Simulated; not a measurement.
System: Ta₂O₅, space group C2 (No. 5).

Starting cell:
```xyz
7
Lattice="3.0141 -2.5646 0.0081 3.0141 2.5646 0.0081 -2.7406 0.0000 5.0749" Properties=species:S:1:pos:R:3 pbc="T T T"
Ta    0.3443   -0.1931    1.4940
Ta    2.9432   -0.1931    3.5971
O     0.7862   -1.0676    3.2945
O    -1.5743   -0.3144    4.8730
O     1.6438    1.1447    2.5455
O     4.8619   -0.3144    0.2181
O     2.5013   -1.0676    1.7965
```

How it was computed, with an electronic-structure code: homogeneous strain of a crystal along one Voigt pattern with engineering shear, fractional coordinates fixed, by plane-wave density functional theory with PAW datasets, free energies less that of the undisturbed cell; scalar-relativistic. Level: r2SCAN, no spin polarisation.

```json
{"setting": "wave cutoff", "value": "500 eV"}
{"setting": "k mesh", "value": "6×6×6"}
{"setting": "occupations", "value": "Gaussian"}
{"setting": "smearing width", "value": "0.05 eV"}
{"setting": "k shift", "value": "(0, 0, 0) (mesh steps)"}
{"setting": "start", "value": "relaxed"}
{"setting": "strain pattern", "value": "(1, -1, 0, 0, 0, 0) (xx yy zz yz xz xy with engineering shear)"}
```

What does the calculation give for the energy change and tensile stress summed over the strain pattern against strain? The strain takes the values −0.0200, −0.0150, −0.0100, −0.0050, 0.0000, 0.0050, 0.0100, 0.0150, 0.0175, 0.0200.

The energy rises on both sides of the starting structure, which is therefore the lowest of these points. The energy change is 8.74 meV/atom at strain −0.0200 and 8.58 meV/atom at 0.0200; the lowest computed point is at strain 0.0000 (0.00 meV/atom), and no other minimum shows. The tensile stress summed over the strain pattern rises from −12.5 GPa at strain −0.0200 to 12.2 GPa at 0.0200, and changes sign near 0.0000. The slope of tensile stress is 618 GPa.

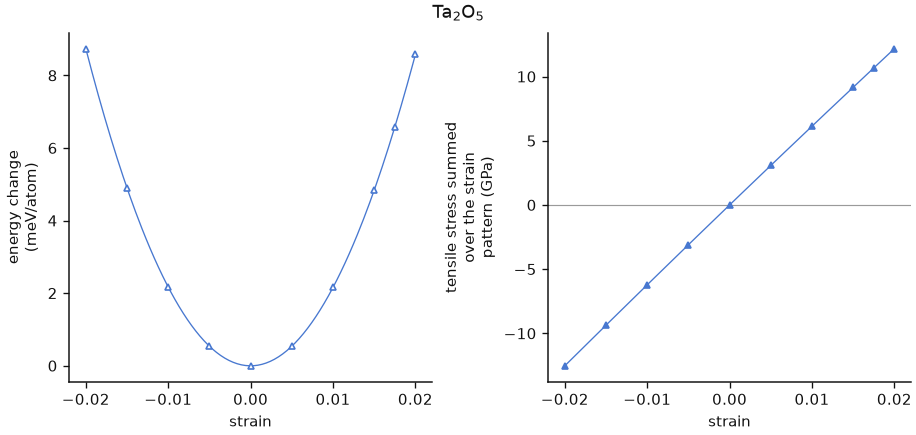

Time and hardware: 9 of the runs behind this (r2SCAN single point; inputs of 7 atoms) took 7.6 to 7.8 s of wall time each (median 7.6 s), on 2 threads of Intel Xeon 6975P-C (Granite Rapids). Launch command: `dft run input.yaml --threads 2 --pin off --max-ram 5120MiB --backend cpu --events-out ev --progress --plain --runs-dir out`. The hosts were shared, and the program was a development build.
